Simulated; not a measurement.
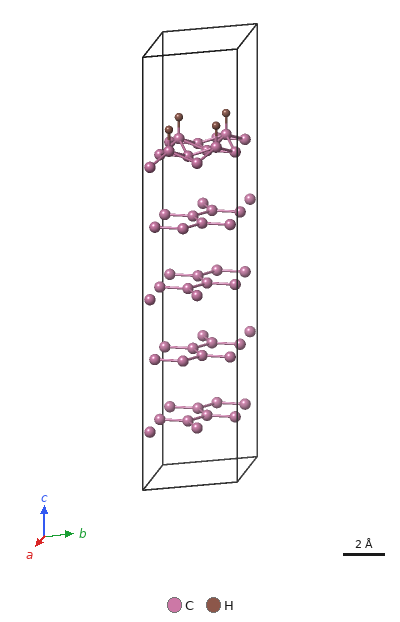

**Figure 1.** The starting structure (ball-and-stick view of the 2 × 2 repeat of the cell, with the vacuum cut short, seen slightly off an axis). An atom can appear more than once, as a periodic image. Near neighbours in the periodic cell (some may lie outside the picture): C has 3 C at 1.42 Å; C has 6 C at 1.42 to 1.52 Å; C has 6 C at 1.52 Å and 1 H at 1.10 Å; H has 1 C at 1.10 Å.

**Geometry relaxation of C11H (part 1 of 3)**

C11H (slab, 12 atoms in the cell), computed with DFT PBE+D3(BJ), scalar-relativistic, plane waves, PAW, no spin polarisation.

The structure derives from a Materials Project entry. The input holds or restrains some coordinates. It belongs to a series of runs on one base structure; here: CH put at a hollow C-C site.

The input
```yaml
crystal:
  lattice:
    - [2.4655379961, 0.0, 0.0]
    - [-1.2327689981, 2.1341461166, 0.0]
    - [0.0, 0.0, 33.6979673684]
  atoms:
    - { symbol: C, position: [0.0833101797, 0.1666203594, 0.2522407333] }
    - { symbol: C, position: [0.4166898203, 0.8333796406, 0.2522407333] }
    - { symbol: C, position: [0.5833101797, 0.1666203594, 0.3531231674] }
    - { symbol: C, position: [0.9166898203, 0.8333796406, 0.3531231674] }
    - { symbol: C, position: [0.0833101797, 0.1666203594, 0.4540031604] }
    - { symbol: C, position: [0.4166898203, 0.8333796406, 0.4540031604] }
    - { symbol: C, position: [0.5833101797, 0.1666203594, 0.5548855944] }
    - { symbol: C, position: [0.9166898203, 0.8333796406, 0.5548855944] }
    - { symbol: C, position: [0.0833101797, 0.1666203594, 0.6557655875] }
    - { symbol: C, position: [0.4166898203, 0.8333796406, 0.6557655875] }
    - { symbol: C, position: [0.75, 0.5, 0.6717902929] }
    - { symbol: H, position: [0.75, 0.5, 0.7044332114] }
basis:
  ecutwfc: 420
kpoints:
  mp_grid: { grid: [12, 12, 1] }
hamiltonian:
  xc: pbe
  dispersion: d3bj
scf:
  occupations: { method: gaussian, width: 0.1 }
output:
  forces: true
  eigenvalues: true
  write_density: true
  write_potential: true
  elf: true
  volumetric_format: npy
relax:
  adjacent_minimum: "off"
  f_tol: 0.03
  max_steps: 70
  constraints: [{ sites: [0, 1, 2, 3] }]
efield:
  axis: 3
  dipole_correction: true
  ramp_width: 0.04
```

Run on 1 thread of Intel Xeon @ 2.50GHz (Skylake/Cascade Lake), 189 GiB of memory available, shared host.

Launch command:
```bash
dft run input.yaml --threads 1 --pin off --max-ram 2560MiB --backend cpu --events-out ev --progress --plain --runs-dir out
```

Output
```
Engine: dft, x86_64-unknown-linux-gnu
Pseudopotentials: kind: paw
Pseudopotential: C, paw, valence charge 4, recommended cutoff 420 eV (normal), C.paw
Pseudopotential: H, paw, valence charge 1, recommended cutoff 420 eV (normal), H.paw
Functional definition: PBE
  parameter kappa = 0.804
  parameter beta = 0.06672455060314922
  exchange = pbe_x(kappa = kappa, mu = beta*pi^2/3)
  correlation = pbe_c(beta = beta)
Crystal: 12 atoms, lattice volume = 177.313 Å³
Basis set: ecut = 420 eV, 3347 PW (Γ), exchange–correlation on 36×36×480 points (8 copies of the dense FFT grid, shifted against one another)
Bands: 35, of which v1, the nominal top of the filled ones, is band 23 counted from 1 (22 counted from 0)
Symmetry: 4 space group operations
Space group: Cmm2 (ITA 35), of the structure as read, at distance tolerance 5.6e-5 Å
k-points: 43 of 144
Non-local potential: C, projectors of the file, l = 0: 2, l = 1: 2, l = 2: 1
Non-local potential: H, projectors of the file, l = 0: 2, l = 1: 1
PAW form: soft (Blöchl's): semilocal exchange-correlation on the pseudo side does not see the compensation charge
PAW one-centre angular grid: C, 110 points (default); XC on 64 Gauss nodes
PAW one-centre angular grid: H, 110 points (default); XC on 64 Gauss nodes
Initial density: superposition of atomic densities (neutral atoms: chi_scale 0, normalization atom), corrected by the library's trained network
Initial wavefunctions: pseudopotential atomic-orbital guess
Functional: x = pbe(κ = 0.804, μ = 0.2195149727645171), c = pbe(β = 0.06672455060314922)
SCF iter   1: F=—  HF=-2764.664185 eV  |F-HF|=—  |Δ(HF+E_count)|=         —  Δρ=3.07e-2  dr2=4.28e1  ethr=1.77e-3  p=0.096 e·Å  D=9.81e-2 V/Å  ΔV_dip=-3.30 eV  dr2_dipole=2.16e1  V_vac-E_F(+/−)=2.91/6.22 eV  ⟨swp⟩=12.2  Hψ=10394  notcnv=0  defer=57
efield: sawtooth ramp at fractional position 0.9583 (placed from the atoms, in the widest stretch of the axis that holds none; the zero of the levels goes with the place), width 0.0400; the density the first Hamiltonian is built on has a dipole p = 0.096 e·Å; the dipole correction subtracts the counter field D = 9.81e-2 V/Å, which shifts the + side's vacuum level by -3.30 eV against the − side's; the planar-averaged density in the ramp window peaks in size at 6.3e-5 e/Å³
preconditioner: auto → LDOS  [insulator: Δε(μ)=0.137 eV  Ē_g=15.117 eV  σ=0.100 eV  W_gap=0.61  n_scr=22 (ndim 8)  ℏωp=18.4 eV  f_vac=0.465  D(μ)=1.24/eV (n_scr^D=12)  ε∞_Penn≈2.5  β→1.0]
SCF iter   2: F=—  HF=-2940.415498 eV  |F-HF|=—  |Δ(HF+E_count)|=    1.76e2  Δρ=3.05e-1  dr2=9.62e3  ethr=1.77e-3  p=-0.721 e·Å  D=-7.36e-1 V/Å  ΔV_dip=24.79 eV  dr2_dipole=7.84e3  V_vac-E_F(+/−)=20.82/-3.97 eV  ⟨swp⟩=17.1  Hψ=12409  notcnv=0  defer=317  recentre
SCF iter   3: F=—  HF=-2764.030892 eV  |F-HF|=—  |Δ(HF+E_count)|=    1.76e2  Δρ=2.17e-2  dr2=2.55e1  ethr=1.77e-3  p=0.113 e·Å  D=1.16e-1 V/Å  ΔV_dip=-3.89 eV  dr2_dipole=1.35e1  V_vac-E_F(+/−)=2.21/6.11 eV  ⟨swp⟩=8.1  Hψ=8050  notcnv=0  defer=211
SCF iter   4: F=—  HF=-2763.430073 eV  |F-HF|=—  |Δ(HF+E_count)|=   6.01e-1  Δρ=6.43e-3  dr2=5.28e-1  ethr=1.77e-3  p=0.163 e·Å  D=1.66e-1 V/Å  ΔV_dip=-5.61 eV  dr2_dipole=3.46e-1  V_vac-E_F(+/−)=1.65/7.26 eV  ⟨swp⟩=3.4  Hψ=2473  notcnv=0  defer=261
SCF iter   5: F=—  HF=-2763.396324 eV  |F-HF|=—  |Δ(HF+E_count)|=   3.37e-2  Δρ=4.20e-3  dr2=1.46e-1  ethr=1.17e-3  p=0.149 e·Å  D=1.52e-1 V/Å  ΔV_dip=-5.11 eV  dr2_dipole=1.58e-1  V_vac-E_F(+/−)=1.35/6.46 eV  ⟨swp⟩=2.5  Hψ=2091  notcnv=0  defer=253
SCF iter   6: F=—  HF=-2763.391708 eV  |F-HF|=—  |Δ(HF+E_count)|=   4.62e-3  Δρ=2.18e-3  dr2=4.10e-2  ethr=3.26e-4  p=0.121 e·Å  D=1.23e-1 V/Å  ΔV_dip=-4.15 eV  dr2_dipole=6.12e-3  V_vac-E_F(+/−)=1.88/6.02 eV  ⟨swp⟩=3.4  Hψ=2467  notcnv=0  defer=251
SCF iter   7: F=—  HF=-2763.382962 eV  |F-HF|=—  |Δ(HF+E_count)|=   8.75e-3  Δρ=9.37e-4  dr2=1.22e-2  ethr=9.11e-5  p=0.110 e·Å  D=1.12e-1 V/Å  ΔV_dip=-3.77 eV  dr2_dipole=4.29e-3  V_vac-E_F(+/−)=1.69/5.45 eV  ⟨swp⟩=2.7  Hψ=2048  notcnv=0  defer=253
SCF iter   8: F=—  HF=-2763.380906 eV  |F-HF|=—  |Δ(HF+E_count)|=   2.06e-3  Δρ=5.63e-4  dr2=4.71e-3  ethr=2.71e-5  p=0.098 e·Å  D=1.00e-1 V/Å  ΔV_dip=-3.37 eV  dr2_dipole=1.61e-3  V_vac-E_F(+/−)=1.34/4.71 eV  ⟨swp⟩=3.1  Hψ=1915  notcnv=0  defer=255
SCF iter   9: F=—  HF=-2763.380183 eV  |F-HF|=—  |Δ(HF+E_count)|=   7.23e-4  Δρ=1.74e-4  dr2=3.60e-4  ethr=1.05e-5  p=0.091 e·Å  D=9.31e-2 V/Å  ΔV_dip=-3.14 eV  dr2_dipole=1.25e-4  V_vac-E_F(+/−)=1.25/4.39 eV  ⟨swp⟩=2.3  Hψ=1967  notcnv=0  defer=258
SCF iter  10: F=—  HF=-2763.380190 eV  |F-HF|=—  |Δ(HF+E_count)|=   7.32e-6  Δρ=9.32e-5  dr2=4.12e-5  ethr=8.00e-7  p=0.089 e·Å  D=9.06e-2 V/Å  ΔV_dip=-3.05 eV  dr2_dipole=3.57e-6  V_vac-E_F(+/−)=1.22/4.27 eV  ⟨swp⟩=2.1  Hψ=1901  notcnv=0  defer=257
SCF iter  11: F=-2763.380224 eV  HF=-2763.380229 eV  |F-HF|=5.33e-6  |Δ(HF+E_count)|=   3.85e-5  Δρ=2.94e-5  dr2=8.72e-6  ethr=5.00e-8  p=0.089 e·Å  D=9.09e-2 V/Å  ΔV_dip=-3.06 eV  dr2_dipole=1.05e-6  V_vac-E_F(+/−)=1.21/4.27 eV  ⟨swp⟩=34.6  Hψ=19330  notcnv=0
SCF 1 converged in 11 iterations: F = -2763.380224 eV  dr2 = 8.72e-6
  Residual-converged pass: ⟨swp⟩=1.0  Hψ=1677  notcnv=0  max |occ|·‖R‖ = 6.9e-9 eV (tolerance 1.0e-8 eV)  dr2=8.72e-6  dr2_onsite=2.09e-8  max |Δocc| = 1.6e-10
  greatest PAW one-centre occupation: 0.695 electrons in one spin orbital (limit 2), on the C atom at site 10 (counted from 0), in its partial waves of l = 0
relax step   1: F+E_penalty+E_count = -2763.38022350 eV  Δ(F+E_penalty+E_count) = +0.000e0 eV  max|allowed force component| = 1.104e1 eV/Å  Δτ_max = 0.0000 Å  (11 SCF iters, dr2 threshold 2.25e-5 eV, accepted)
Initial density: handed on by an earlier stage of this run
Initial wavefunctions: those handed on with the density
iter 1 solved again at ethr=1.58e-3 eV; its pass at ethr=3.10e-3 eV (dr2=7.09e-1 eV) is discarded
SCF iter   1: F=—  HF=-2764.662770 eV  |F-HF|=—  |Δ(HF+E_count)|=         —  Δρ=1.91e-2  dr2=7.19e-1  ethr=1.58e-3  p=0.089 e·Å  D=9.09e-2 V/Å  ΔV_dip=-3.06 eV  dr2_dipole=1.56e-2  V_vac-E_F(+/−)=1.16/4.22 eV  ⟨swp⟩=1.0  Hψ=6755  notcnv=0  defer=185
efield: sawtooth ramp at fractional position 0.9583 (handed on by an earlier solve), width 0.0400; the density the first Hamiltonian is built on has a dipole p = 0.089 e·Å; the dipole correction subtracts the counter field D = 9.09e-2 V/Å, which shifts the + side's vacuum level by -3.06 eV against the − side's; the planar-averaged density in the ramp window peaks in size at 4.0e-6 e/Å³
preconditioner: auto → LDOS  [insulator: Δε(μ)=0.120 eV  Ē_g=15.192 eV  σ=0.100 eV  W_gap=0.60  n_scr=22 (ndim 8)  ℏωp=18.6 eV  f_vac=0.467  D(μ)=0.55/eV (n_scr^D=8)  ε∞_Penn≈2.5  β→1.0]
SCF iter   2: F=—  HF=-2764.817107 eV  |F-HF|=—  |Δ(HF+E_count)|=   1.54e-1  Δρ=1.48e-2  dr2=2.10e0  ethr=1.58e-3  p=0.101 e·Å  D=1.03e-1 V/Å  ΔV_dip=-3.49 eV  dr2_dipole=2.91e-1  V_vac-E_F(+/−)=0.92/4.40 eV  ⟨swp⟩=3.3  Hψ=3164  notcnv=0  defer=185  recentre
SCF iter   3: F=—  HF=-2764.475764 eV  |F-HF|=—  |Δ(HF+E_count)|=   3.41e-1  Δρ=4.22e-3  dr2=2.46e-2  ethr=1.58e-3  p=0.078 e·Å  D=7.98e-2 V/Å  ΔV_dip=-2.69 eV  dr2_dipole=2.49e-3  V_vac-E_F(+/−)=1.57/4.26 eV  ⟨swp⟩=3.0  Hψ=3002  notcnv=0  defer=248
SCF iter   4: F=—  HF=-2764.471597 eV  |F-HF|=—  |Δ(HF+E_count)|=   4.17e-3  Δρ=5.19e-4  dr2=7.76e-4  ethr=5.46e-5  p=0.083 e·Å  D=8.43e-2 V/Å  ΔV_dip=-2.84 eV  dr2_dipole=1.31e-4  V_vac-E_F(+/−)=1.41/4.25 eV  ⟨swp⟩=2.0  Hψ=2289  notcnv=0  defer=265
SCF iter   5: F=—  HF=-2764.471652 eV  |F-HF|=—  |Δ(HF+E_count)|=   5.46e-5  Δρ=2.30e-4  dr2=6.21e-4  ethr=1.72e-6  p=0.086 e·Å  D=8.78e-2 V/Å  ΔV_dip=-2.96 eV  dr2_dipole=1.25e-7  V_vac-E_F(+/−)=1.32/4.28 eV  ⟨swp⟩=2.2  Hψ=2310  notcnv=0  defer=268
SCF iter   6: F=-2764.471526 eV  HF=-2764.471573 eV  |F-HF|=4.72e-5  |Δ(HF+E_count)|=   7.85e-5  Δρ=7.40e-5  dr2=6.51e-5  ethr=2.22e-7  p=0.086 e·Å  D=8.81e-2 V/Å  ΔV_dip=-2.97 eV  dr2_dipole=1.42e-5  V_vac-E_F(+/−)=1.29/4.26 eV  ⟨swp⟩=26.7  Hψ=17221  notcnv=0
SCF 2 converged in 6 iterations: F = -2764.471526 eV  dr2 = 6.51e-5
  greatest PAW one-centre occupation: 0.690 electrons in one spin orbital (limit 2), on the C atom at site 10 (counted from 0), in its partial waves of l = 0
relax step   2: F+E_penalty+E_count = -2764.47152626 eV  Δ(F+E_penalty+E_count) = -1.091e0 eV  max|allowed force component| = 9.739e0 eV/Å  Δτ_max = 0.1332 Å  (6 SCF iters, dr2 threshold 1.00e-4 eV, accepted)
[... from here on the SCF iterations and repeated set-up lines of each step are left out, up to the last step ...]
SCF 3 converged in 9 iterations: F = -2766.583226 eV  dr2 = 2.03e-5
relax step   3: F+E_penalty+E_count = -2766.58322625 eV  Δ(F+E_penalty+E_count) = -2.112e0 eV  max|allowed force component| = 5.918e0 eV/Å  Δτ_max = 0.1948 Å  (9 SCF iters, dr2 threshold 1.00e-4 eV, accepted)
SCF 4 converged in 8 iterations: F = -2768.238491 eV  dr2 = 6.08e-5
relax step   4: F+E_penalty+E_count = -2768.23849089 eV  Δ(F+E_penalty+E_count) = -1.655e0 eV  max|allowed force component| = 4.525e0 eV/Å  Δτ_max = 0.1914 Å  (8 SCF iters, dr2 threshold 1.00e-4 eV, accepted)
SCF 5 converged in 14 iterations: F = -2769.968761 eV  dr2 = 1.39e-6
relax step   5: F+E_penalty+E_count = -2769.96876092 eV  Δ(F+E_penalty+E_count) = -1.730e0 eV  max|allowed force component| = 2.945e0 eV/Å  Δτ_max = 0.1995 Å  (14 SCF iters, dr2 threshold 1.00e-4 eV, accepted)
SCF 6 converged in 11 iterations: F = -2771.761943 eV  dr2 = 9.82e-6
relax step   6: F+E_penalty+E_count = -2771.76194297 eV  Δ(F+E_penalty+E_count) = -1.793e0 eV  max|allowed force component| = 2.424e0 eV/Å  Δτ_max = 0.1994 Å  (11 SCF iters, dr2 threshold 1.00e-4 eV, accepted)
SCF 7 converged in 7 iterations: F = -2772.594770 eV  dr2 = 3.25e-5
relax step   7: F+E_penalty+E_count = -2772.59477041 eV  Δ(F+E_penalty+E_count) = -8.328e-1 eV  max|allowed force component| = 1.443e0 eV/Å  Δτ_max = 0.1982 Å  (7 SCF iters, dr2 threshold 1.00e-4 eV, accepted)
SCF 8 converged in 6 iterations: F = -2773.023895 eV  dr2 = 2.72e-5
relax step   8: F+E_penalty+E_count = -2773.02389541 eV  Δ(F+E_penalty+E_count) = -4.291e-1 eV  max|allowed force component| = 1.127e0 eV/Å  Δτ_max = 0.2000 Å  (6 SCF iters, dr2 threshold 1.00e-4 eV, accepted)
SCF 9 converged in 6 iterations: F = -2773.212584 eV  dr2 = 3.83e-5
relax step   9: F+E_penalty+E_count = -2773.21258353 eV  Δ(F+E_penalty+E_count) = -1.887e-1 eV  max|allowed force component| = 7.326e-1 eV/Å  Δτ_max = 0.2000 Å  (6 SCF iters, dr2 threshold 1.00e-4 eV, accepted)
SCF 10 converged in 6 iterations: F = -2773.305327 eV  dr2 = 1.19e-5
relax step  10: F+E_penalty+E_count = -2773.30532746 eV  Δ(F+E_penalty+E_count) = -9.274e-2 eV  max|allowed force component| = 1.972e-1 eV/Å  Δτ_max = 0.1919 Å  (6 SCF iters, dr2 threshold 1.00e-4 eV, accepted)
SCF 11 converged in 10 iterations: F = -2773.346740 eV  dr2 = 1.92e-9
relax step  11: F+E_penalty+E_count = -2773.34673976 eV  Δ(F+E_penalty+E_count) = -4.141e-2 eV  max|allowed force component| = 1.689e-1 eV/Å  Δτ_max = 0.2000 Å  (10 SCF iters, dr2 threshold 2.82e-6 eV, accepted)
SCF 12 converged in 10 iterations: F = -2773.370095 eV  dr2 = 2.24e-9
relax step  12: F+E_penalty+E_count = -2773.37009462 eV  Δ(F+E_penalty+E_count) = -2.335e-2 eV  max|allowed force component| = 6.196e-2 eV/Å  Δτ_max = 0.2000 Å  (10 SCF iters, dr2 threshold 2.07e-6 eV, accepted)
SCF 13 converged in 11 iterations: F = -2773.383713 eV  dr2 = 8.11e-11
relax step  13: F+E_penalty+E_count = -2773.38371336 eV  Δ(F+E_penalty+E_count) = -1.362e-2 eV  max|allowed force component| = 4.516e-2 eV/Å  Δτ_max = 0.1950 Å  (11 SCF iters, accepted)
SCF 14 converged in 11 iterations: F = -2773.391924 eV  dr2 = 1.83e-10
relax step  14: F+E_penalty+E_count = -2773.39192364 eV  Δ(F+E_penalty+E_count) = -8.210e-3 eV  max|allowed force component| = 8.164e-2 eV/Å  Δτ_max = 0.1946 Å  (11 SCF iters, accepted)
SCF 15 converged in 10 iterations: F = -2773.397134 eV  dr2 = 3.20e-9
```

Cost: the PBE+D3(BJ) relaxation behind this (12 atoms in its input) took 26 min (wall time) on one thread of Intel Xeon at 2.5 GHz (Skylake/Cascade Lake). The machine was shared, and the program was a development build.
